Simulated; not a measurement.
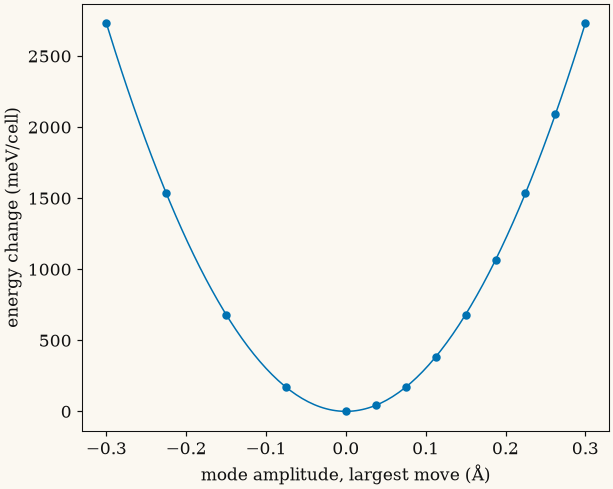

The picture above shows the energy change against mode amplitude for SiC, space group F-43m (No. 216).

Structure:
```yaml
crystal:
  lattice:
    - [0.00000, -2.17814, -2.17814]
    - [0.00000, 2.17814, -2.17814]
    - [4.35629, 0.00000, 0.00000]
  atoms:
    - { symbol: Si, position: [0.50000, 0.50000, 0.50000] }
    - { symbol: Si, position: [0.00000, 0.00000, 0.00000] }
    - { symbol: C, position: [0.00000, 0.50000, 0.25000] }
    - { symbol: C, position: [0.50000, 0.00000, 0.75000] }
```

Displacement pattern for amplitude 1 (x, y, z for each atom, in the order of the cell):
```json
{"atom": "Si1", "x": "0.00", "y": "0.00", "z": "-0.27"}
{"atom": "Si2", "x": "0.00", "y": "0.00", "z": "0.27"}
{"atom": "C3", "x": "0.00", "y": "1.00", "z": "0.00"}
{"atom": "C4", "x": "0.00", "y": "-1.00", "z": "0.00"}
```

Method: a normal mode of the cell frozen into a crystal at growing amplitude, by plane-wave density functional theory with PAW datasets, free energies less that of the undisturbed cell, pressure positive in compression; scalar-relativistic. Level: r2SCAN, no spin polarisation.

wave cutoff 500 eV; k mesh 10×10×6; occupations Gaussian; smearing width 0.05 eV; k shift (0, 0, 0) (mesh steps); start relaxed.

The points at mode amplitude −0.225, −0.075, 0.15 and 0.3 follow from computed ones by symmetry.

From this curve and the settings, what does the calculation give for the force along the mode, pressure and gap on the k mesh at the same points?

The force along the mode falls from 18.2 eV/Å at mode amplitude −0.3000 Å to −18.2 eV/Å at 0.3000 Å, and changes sign near 0.000 Å. The pressure goes from 23.3 GPa at mode amplitude −0.3000 Å to 23.3 GPa at 0.3000 Å, not monotonically, with a low of 0.0 GPa at 0.0000 Å. The gap on the k mesh stays open and runs from 0.849 eV at mode amplitude −0.3000 Å to 0.849 eV at 0.3000 Å, with its largest value, 1.713 eV, at 0.0000 Å.

```csv
"mode amplitude, largest move (Å)",force along the mode (eV/Å),pressure (GPa),gap on the k mesh (eV)
-0.3000,18.2,23.3,0.849
-0.2250,13.7,13.2,1.224
-0.1500,9.1,5.9,1.495
-0.0750,4.5,1.5,1.659
0.0000,0.0,0.0,1.713
0.0375,-2.3,0.4,1.700
0.0750,-4.5,1.5,1.659
0.1125,-6.8,3.3,1.590
0.1500,-9.1,5.9,1.495
0.1875,-11.4,9.2,1.373
0.2250,-13.7,13.2,1.224
0.2625,-15.9,17.9,1.049
0.3000,-18.2,23.3,0.849
```

Cost: 8 of the runs behind this (r2SCAN single point; inputs of 4 atoms) needed 6 to 7.2 s of wall time each (median 6.4 s), on 2 threads of Arm Neoverse V2. Launch command: `dft run input.yaml --threads 2 --pin off --max-ram 5120MiB --backend cpu --events-out ev --progress --plain --runs-dir out`. The hosts were shared, and the program was a development build.
